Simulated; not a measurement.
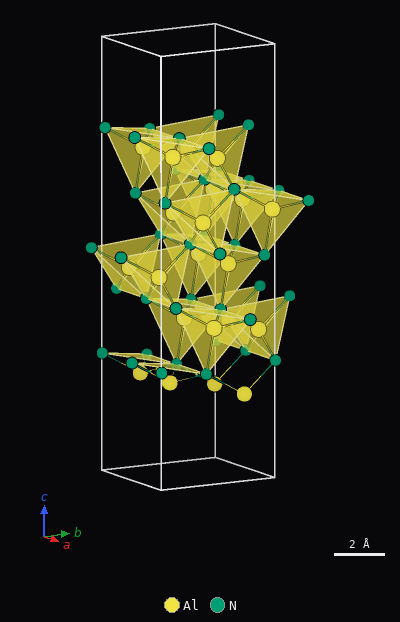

Figure 1. The structure as given in the input (polyhedral view of the 2 × 1 repeat of the cell, with the vacuum cut short, seen slightly off an axis; polyhedra are completed across the faces of the cell).

## Run report: AlN, single-point calculation (part 1 of 2)

The run: single-point calculation of AlN (slab, 20 atoms in the cell). Method and program: DFT PBEsol, scalar-relativistic, plane waves, PAW, no spin polarisation.

The structure derives from an entry of the Crystallography Open Database. It belongs to a series of runs on one base structure; here: (1 0 1) slab cut from the bulk. Figures and captions count atoms from 1; the log counts them from 0 in places.

### The input
```yaml
crystal:
  lattice:
    - [3.1136926474, 0.0, 0.0]
    - [-1.5568463237, 5.6661937745, 0.0]
    - [0.0, 0.0, 25.7875969066]
  atoms:
    - { symbol: Al, position: [0.8815300833, 0.7630601666, 0.2908374917] }
    - { symbol: Al, position: [0.1504034186, 0.3008068372, 0.3061652984] }
    - { symbol: "N", position: [0.7337940146, 0.4675880292, 0.3259673393] }
    - { symbol: "N", position: [0.0026673499, 0.0053346997, 0.3412951461] }
    - { symbol: Al, position: [0.4947700948, 0.9895401897, 0.3828043322] }
    - { symbol: Al, position: [0.7636434301, 0.5272868602, 0.398132139] }
    - { symbol: "N", position: [0.3470340261, 0.6940680523, 0.4179341799] }
    - { symbol: "N", position: [0.6159073614, 0.2318147228, 0.4332619866] }
    - { symbol: Al, position: [0.1080101063, 0.2160202127, 0.4747711728] }
    - { symbol: Al, position: [0.3768834416, 0.7537668832, 0.4900989796] }
    - { symbol: "N", position: [0.9602740376, 0.9205480753, 0.5099010204] }
    - { symbol: "N", position: [0.2291473729, 0.4582947458, 0.5252288272] }
    - { symbol: Al, position: [0.7212501178, 0.4425002357, 0.5667380134] }
    - { symbol: Al, position: [0.9901234531, 0.9802469062, 0.5820658201] }
    - { symbol: "N", position: [0.5735140491, 0.1470280983, 0.601867861] }
    - { symbol: "N", position: [0.8423873844, 0.6847747688, 0.6171956678] }
    - { symbol: Al, position: [0.3344901294, 0.6689802587, 0.6587048539] }
    - { symbol: Al, position: [0.6033634646, 0.2067269292, 0.6740326607] }
    - { symbol: "N", position: [0.1867540607, 0.3735081213, 0.6938347016] }
    - { symbol: "N", position: [0.4556273959, 0.9112547918, 0.7091625083] }
basis:
  ecutwfc: 420
kpoints:
  mp_grid: { grid: [9, 5, 1] }
hamiltonian:
  xc: pbesol
scf:
  occupations: { method: gaussian, width: 0.05 }
output:
  forces: true
  stress: true
  eigenvalues: true
  write_density: true
  write_potential: true
  elf: true
  volumetric_format: npy
efield:
  axis: 3
  dipole_correction: true
  ramp_width: 0.04
```

Command:
```bash
dft run input.yaml --threads 2 --pin off --max-ram 5120MiB --backend cpu --events-out ev --progress --plain --runs-dir out
```

### Log
```
Warning: crystal.symmetry: narrowed to the stabiliser of the k-point mesh — unitary ops 2 → 1; excluded 1 operation that carries a point of the 9×5×1 mesh (shift [0, 0, 0]) off the mesh (the run samples exactly the mesh kpoints.mp_grid names, as under crystal.symmetry.detect: false, and its converged state has the mesh's symmetry, not the crystal's; ε∞, the Born charges and the force constants of a linear response (`dielectric:` by the response, `phonons.method: dfpt`) are averaged over those of the crystal's operations that the state keeps within a tolerance, where `mesh_tensors`, `unaveraged_element` or `gamma_mean_max_change_ev_ang2` stands beside them; a row that `dielectric.field_direction` solves alone is averaged likewise, with nothing beside; a Γ-centred mesh of equal divisions is mapped onto itself by every operation and keeps the whole group, as does a half-shifted one under kpoints.further_shifts: images)
Engine: dft, aarch64-unknown-linux-gnu
Pseudopotentials: kind: paw
Pseudopotential: Al, paw, valence charge 3, recommended cutoff 420 eV (normal), Al.paw
Pseudopotential: N, paw, valence charge 5, recommended cutoff 420 eV (normal), N.paw
Functional definition: PBEsol
  exchange = pbesol_x
  correlation = pbesol_c
Crystal: 20 atoms, lattice volume = 454.965 Å³
Basis set: ecut = 420 eV, 8897 PW (Γ), exchange–correlation on 48×80×360 points (8 copies of the dense FFT grid, shifted against one another)
Bands: 60, of which v1, the nominal top of the filled ones, is band 40 counted from 1 (39 counted from 0)
Symmetry: 1 space group operations
k-points: 23 of 45 (time reversal used)
Non-local potential: Al, projectors of the file, l = 0: 2, l = 1: 2, l = 2: 1
Non-local potential: N, projectors of the file, l = 0: 2, l = 1: 2, l = 2: 1
PAW form: soft (Blöchl's): semilocal exchange-correlation on the pseudo side does not see the compensation charge
PAW frozen core: Al, regenerated for the run's functional, and the local potential with it (the file was generated under x = pbe(κ = 0.804, μ = 0.2195149727645171), c = pbe(β = 0.06672455060314922))
PAW frozen core: N, regenerated for the run's functional, and the local potential with it (the file was generated under x = pbe(κ = 0.804, μ = 0.2195149727645171), c = pbe(β = 0.06672455060314922))
PAW one-centre angular grid: Al, 110 points (default); XC on 64 Gauss nodes
PAW one-centre angular grid: N, 110 points (default); XC on 64 Gauss nodes
Initial density: superposition of atomic densities (neutral atoms: chi_scale 0, normalization atom), corrected by the library's trained network
Initial wavefunctions: pseudopotential atomic-orbital guess
Functional: x = pbesol(κ = 0.804, μ = 0.12345679012345678), c = pbesol(β = 0.046)
SCF iter   1: F=—  HF=-9048.255731 eV  |F-HF|=—  |Δ(HF+E_count)|=         —  Δρ=8.77e-3  dr2=1.13e0  ethr=1.77e-3  p=-0.338 e·Å  D=-1.34e-1 V/Å  ΔV_dip=3.47 eV  dr2_dipole=6.09e-1  V_vac-E_F(+/−)=8.00/4.54 eV  ⟨swp⟩=9.9  Hψ=8459  notcnv=0  defer=216
efield: sawtooth ramp at fractional position 0.9800 (placed from the atoms, in the widest stretch of the axis that holds none; the zero of the levels goes with the place), width 0.0400; the density the first Hamiltonian is built on has a dipole p = -0.338 e·Å; the dipole correction subtracts the counter field D = -1.34e-1 V/Å, which shifts the + side's vacuum level by +3.47 eV against the − side's; the planar-averaged density in the ramp window peaks in size at 1.2e-5 e/Å³
preconditioner: auto → LDOS  [metal: Δε(μ)=0.004 eV  Ē_g=11.571 eV  σ=0.050 eV  W_gap=0.05  n_scr=46 (ndim 8)  ℏωp=15.6 eV  f_vac=0.456  D(μ)=17.31/eV (n_scr^D=136)  β→1.0]
SCF iter   2: F=—  HF=-9048.208079 eV  |F-HF|=—  |Δ(HF+E_count)|=   4.77e-2  Δρ=1.03e-2  dr2=4.66e-1  ethr=1.41e-3  p=-0.357 e·Å  D=-1.42e-1 V/Å  ΔV_dip=3.66 eV  dr2_dipole=1.34e-2  V_vac-E_F(+/−)=8.19/4.53 eV  ⟨swp⟩=2.8  Hψ=2539  notcnv=0  defer=310
SCF iter   3: F=—  HF=-9048.157922 eV  |F-HF|=—  |Δ(HF+E_count)|=   5.02e-2  Δρ=3.93e-3  dr2=1.17e-1  ethr=5.83e-4  p=-0.352 e·Å  D=-1.40e-1 V/Å  ΔV_dip=3.61 eV  dr2_dipole=1.91e-2  V_vac-E_F(+/−)=8.17/4.56 eV  ⟨swp⟩=2.0  Hψ=1959  notcnv=0  defer=310
SCF iter   4: F=—  HF=-9048.153661 eV  |F-HF|=—  |Δ(HF+E_count)|=   4.26e-3  Δρ=2.66e-3  dr2=4.95e-2  ethr=1.46e-4  p=-0.352 e·Å  D=-1.40e-1 V/Å  ΔV_dip=3.61 eV  dr2_dipole=8.40e-4  V_vac-E_F(+/−)=8.21/4.60 eV  ⟨swp⟩=2.3  Hψ=1749  notcnv=0  defer=310
SCF iter   5: F=—  HF=-9048.151552 eV  |F-HF|=—  |Δ(HF+E_count)|=   2.11e-3  Δρ=2.37e-3  dr2=3.91e-2  ethr=6.18e-5  p=-0.357 e·Å  D=-1.42e-1 V/Å  ΔV_dip=3.66 eV  dr2_dipole=9.35e-4  V_vac-E_F(+/−)=8.30/4.64 eV  ⟨swp⟩=1.6  Hψ=1285  notcnv=0  defer=310
SCF iter   6: F=—  HF=-9048.150380 eV  |F-HF|=—  |Δ(HF+E_count)|=   1.17e-3  Δρ=2.08e-3  dr2=3.44e-2  ethr=4.89e-5  p=-0.360 e·Å  D=-1.43e-1 V/Å  ΔV_dip=3.69 eV  dr2_dipole=2.18e-3  V_vac-E_F(+/−)=8.35/4.65 eV  ⟨swp⟩=1.1  Hψ=1073  notcnv=0  defer=310
SCF iter   7: F=—  HF=-9048.149425 eV  |F-HF|=—  |Δ(HF+E_count)|=   9.55e-4  Δρ=1.57e-3  dr2=1.67e-2  ethr=4.30e-5  p=-0.366 e·Å  D=-1.46e-1 V/Å  ΔV_dip=3.75 eV  dr2_dipole=1.41e-4  V_vac-E_F(+/−)=8.41/4.66 eV  ⟨swp⟩=2.0  Hψ=1230  notcnv=0  defer=310
SCF iter   8: F=—  HF=-9048.149084 eV  |F-HF|=—  |Δ(HF+E_count)|=   3.41e-4  Δρ=1.45e-3  dr2=1.74e-2  ethr=2.08e-5  p=-0.365 e·Å  D=-1.45e-1 V/Å  ΔV_dip=3.75 eV  dr2_dipole=3.25e-3  V_vac-E_F(+/−)=8.39/4.64 eV  ⟨swp⟩=1.0  Hψ=1234  notcnv=0  defer=310
SCF iter   9: F=—  HF=-9048.148652 eV  |F-HF|=—  |Δ(HF+E_count)|=   4.32e-4  Δρ=1.06e-3  dr2=8.20e-3  ethr=2.08e-5  p=-0.363 e·Å  D=-1.44e-1 V/Å  ΔV_dip=3.72 eV  dr2_dipole=3.48e-6  V_vac-E_F(+/−)=8.37/4.64 eV  ⟨swp⟩=1.3  Hψ=1294  notcnv=0  defer=307
SCF iter  10: F=—  HF=-9048.148462 eV  |F-HF|=—  |Δ(HF+E_count)|=   1.90e-4  Δρ=4.97e-4  dr2=1.97e-3  ethr=1.02e-5  p=-0.360 e·Å  D=-1.43e-1 V/Å  ΔV_dip=3.69 eV  dr2_dipole=1.21e-4  V_vac-E_F(+/−)=8.33/4.64 eV  ⟨swp⟩=1.8  Hψ=1289  notcnv=0  defer=307
SCF iter  11: F=—  HF=-9048.148585 eV  |F-HF|=—  |Δ(HF+E_count)|=   1.23e-4  Δρ=2.55e-4  dr2=4.15e-4  ethr=2.46e-6  p=-0.358 e·Å  D=-1.42e-1 V/Å  ΔV_dip=3.67 eV  dr2_dipole=2.42e-6  V_vac-E_F(+/−)=8.31/4.64 eV  ⟨swp⟩=2.9  Hψ=2009  notcnv=0  defer=307
SCF iter  12: F=—  HF=-9048.148567 eV  |F-HF|=—  |Δ(HF+E_count)|=   1.76e-5  Δρ=1.60e-4  dr2=2.14e-4  ethr=5.19e-7  p=-0.358 e·Å  D=-1.42e-1 V/Å  ΔV_dip=3.67 eV  dr2_dipole=2.28e-6  V_vac-E_F(+/−)=8.31/4.64 eV  ⟨swp⟩=2.4  Hψ=1730  notcnv=0  defer=307
SCF iter  13: F=—  HF=-9048.148599 eV  |F-HF|=—  |Δ(HF+E_count)|=   3.19e-5  Δρ=9.41e-5  dr2=7.75e-5  ethr=2.67e-7  p=-0.357 e·Å  D=-1.42e-1 V/Å  ΔV_dip=3.67 eV  dr2_dipole=1.27e-6  V_vac-E_F(+/−)=8.31/4.64 eV  ⟨swp⟩=1.0  Hψ=1073  notcnv=0  defer=307
SCF iter  14: F=—  HF=-9048.148576 eV  |F-HF|=—  |Δ(HF+E_count)|=   2.30e-5  Δρ=3.22e-5  dr2=1.01e-5  ethr=9.69e-8  p=-0.358 e·Å  D=-1.42e-1 V/Å  ΔV_dip=3.67 eV  dr2_dipole=3.80e-6  V_vac-E_F(+/−)=8.31/4.64 eV  ⟨swp⟩=2.0  Hψ=1503  notcnv=0  defer=307
SCF iter  15: F=—  HF=-9048.148576 eV  |F-HF|=—  |Δ(HF+E_count)|=   1.16e-7  Δρ=1.89e-5  dr2=3.56e-6  ethr=1.26e-8  p=-0.358 e·Å  D=-1.42e-1 V/Å  ΔV_dip=3.67 eV  dr2_dipole=1.21e-6  V_vac-E_F(+/−)=8.31/4.64 eV  ⟨swp⟩=2.2  Hψ=1874  notcnv=0  defer=307
SCF iter  16: F=—  HF=-9048.148577 eV  |F-HF|=—  |Δ(HF+E_count)|=   2.91e-7  Δρ=1.12e-5  dr2=9.10e-7  ethr=4.45e-9  p=-0.358 e·Å  D=-1.42e-1 V/Å  ΔV_dip=3.67 eV  dr2_dipole=3.39e-10  V_vac-E_F(+/−)=8.31/4.64 eV  ⟨swp⟩=2.8  Hψ=1985  notcnv=0  defer=307
SCF iter  17: F=—  HF=-9048.148577 eV  |F-HF|=—  |Δ(HF+E_count)|=   2.78e-7  Δρ=7.09e-6  dr2=4.15e-7  ethr=1.14e-9  p=-0.358 e·Å  D=-1.42e-1 V/Å  ΔV_dip=3.67 eV  dr2_dipole=4.35e-9  V_vac-E_F(+/−)=8.31/4.64 eV  ⟨swp⟩=2.3  Hψ=1702  notcnv=0  defer=307
SCF iter  18: F=—  HF=-9048.148577 eV  |F-HF|=—  |Δ(HF+E_count)|=   1.54e-7  Δρ=6.16e-6  dr2=2.85e-7  ethr=5.19e-10  p=-0.358 e·Å  D=-1.42e-1 V/Å  ΔV_dip=3.67 eV  dr2_dipole=8.72e-9  V_vac-E_F(+/−)=8.31/4.64 eV  ⟨swp⟩=2.4  Hψ=1787  notcnv=0  defer=307
SCF iter  19: F=-9048.148577 eV  HF=-9048.148577 eV  |F-HF|=1.45e-7  |Δ(HF+E_count)|=   1.42e-7  Δρ=3.48e-6  dr2=9.08e-8  ethr=1.25e-10  p=-0.358 e·Å  D=-1.42e-1 V/Å  ΔV_dip=3.67 eV  dr2_dipole=1.14e-8  V_vac-E_F(+/−)=8.31/4.64 eV  ⟨swp⟩=32.0  Hψ=16280  notcnv=0
SCF 1 converged in 19 iterations: F = -9048.148577 eV  dr2 = 9.08e-8
  greatest PAW one-centre occupation: 0.820 electrons in one spin orbital (limit 2), on the N atom at site 19 (counted from 0), in its partial waves of l = 0
```

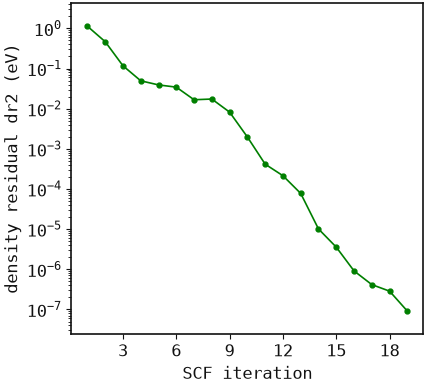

Figure 2. Convergence of the self-consistent field: density residual dr2 against the SCF iteration. The residual falls almost steadily, with no more than small rises.

The PBEsol single point behind this (20 atoms in its input) took 64 s of wall time on 2 threads of Arm Neoverse V2, with a peak memory of 0.88 GiB. The host was shared, and the program was a development build.
